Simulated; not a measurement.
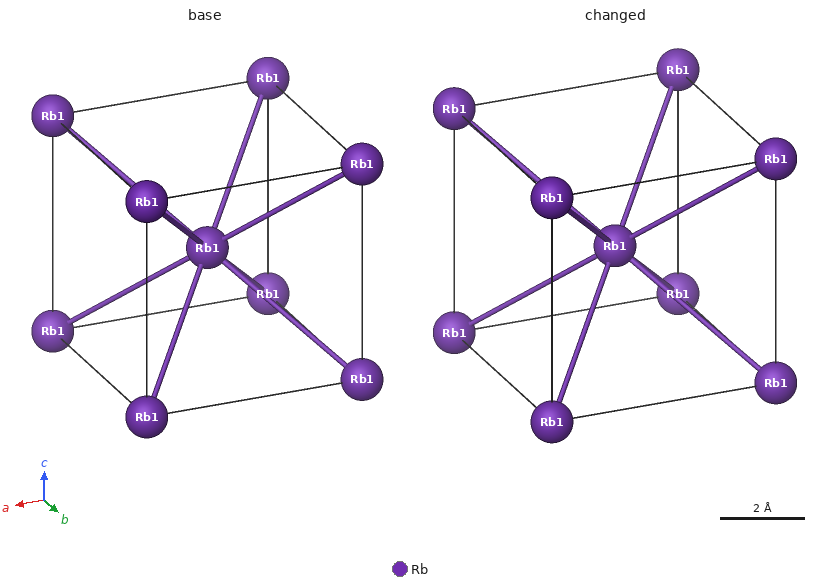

Left: a symmetric starting cell of Rb. Right: the same structure after one change, at the same scale. Style: ball-and-stick. Shown: the conventional cell (2 times the calculation's cell), from a free direction. Lengths and directions refer to the drawn axes.

These are results of DFT r2SCAN, scalar-relativistic, plane waves, PAW, not measurements. Settings: plane-wave cutoff 500 eV; k-point mesh 10 × 10 × 10; occupations gaussian; smearing width 0.1 eV; no spin polarisation.

What was changed?

All lengths are scaled by +4.0 % (volume +12.4 %), the atoms keeping their fractional coordinates. No relaxation follows. The starting cell wasn't computed here and needn't be at equilibrium, so the pressure needn't be due to the change alone.

And its effect?

Near-neighbour distances before and after: Rb–Rb 4.860 → 5.054 Å. The space group stays Im-3m (No. 229). The pressure is −0.1 GPa (not all of it need come from the change, since the unchanged cell can be under pressure at this level too). All forces vanish by symmetry.

Run time: the r2SCAN single point behind this needed 9.1 s (wall time) on one thread (processor not recorded). Launch command: `dft run input.yaml --threads 1 --pin off --max-ram 1331MiB --backend cpu --events-out ev --progress --plain --runs-dir out`. The program was a development build.
